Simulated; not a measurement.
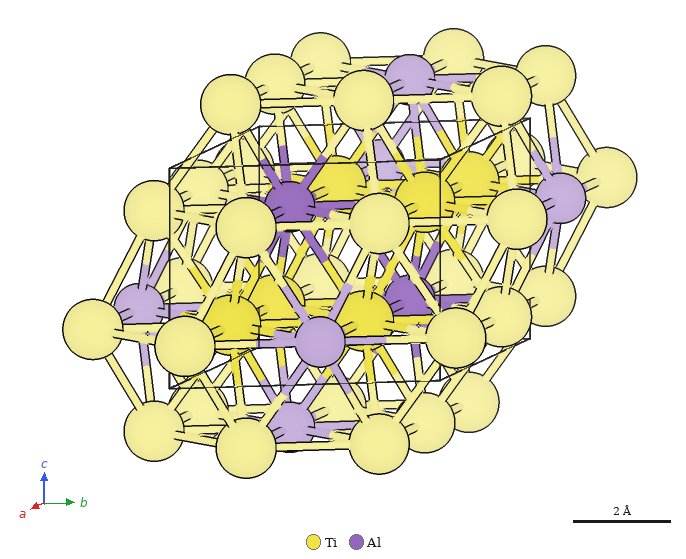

The structure above is drawn in ball-and-stick style and viewed slightly off an axis. The parallelepiped is the conventional unit cell. Neighbours across the faces are drawn wherever a bond reaches them, in fainter colours. Cell: a = 5.69 Å, b = 5.69 Å, c = 4.61 Å, α = 90.00°, β = 90.00°, γ = 120.00°.

Starting structure: a structure as deposited in the Crystallography Open Database. Earlier steps of the study, as a rule a relaxation of our own, may have changed the cell and positions, so they can lie some per cent off the listed ones. A calculation with the program used it as input.

Q: In words:

A: The structure is one of Ti$_{3}$Al. It is primitive hexagonal, space group P6_3/mmc (No. 194). Cell content: 6 Ti, 2 Al, that is 2 formula units. About every Ti there are eight Ti and four Al in an anticuboctahedral arrangement (about 2.8 to 2.9 Å to Ti, 2.8 Å to Al). The Al atoms are each bonded to twelve Ti in an anticuboctahedral arrangement at about 2.8 Å. The bonds build a three-dimensional framework.

Electronic-structure method: DFT PBEsol, scalar-relativistic, plane waves, PAW. Parameters: plane waves to 420 eV, k-point mesh 6×6×8, Gaussian smearing of 0.1 eV, no spin polarisation.

Q: Classify it as metallic or gapped, with the value.

A: No gap: in this calculation bands cross the Fermi level.

Q: How charged are the atoms, by the Bader scheme?

A: Ti +0.34 e; Al -1.01 e.

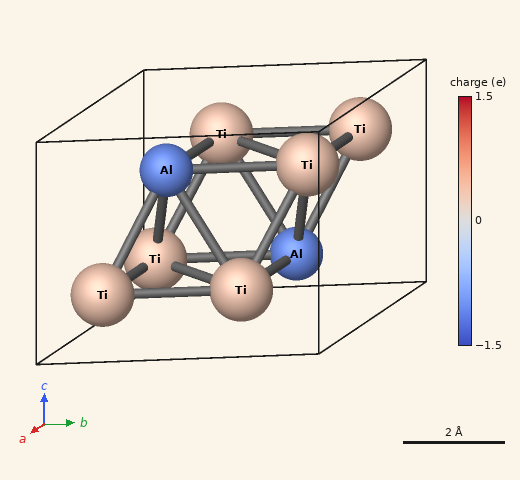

The atoms coloured by those charges. The run's cell of 8 atoms is drawn.

Q: Do the forces and the stress vanish for this geometry?

A: Yes. All forces vanish to within 0.01 eV/Å. The pressure is 0.0 GPa, close to zero.

Timing: the PBEsol single point behind this (8 atoms in its input) took 32 s of wall time on 2 threads of Intel Xeon 6975P-C (Granite Rapids), with a peak memory of 0.82 GiB. Launch command: `dft run input.yaml --threads 2 --pin off --max-ram 5120MiB --backend cpu --events-out ev --progress --plain --runs-dir out`. The host was shared, and the program was a development build.
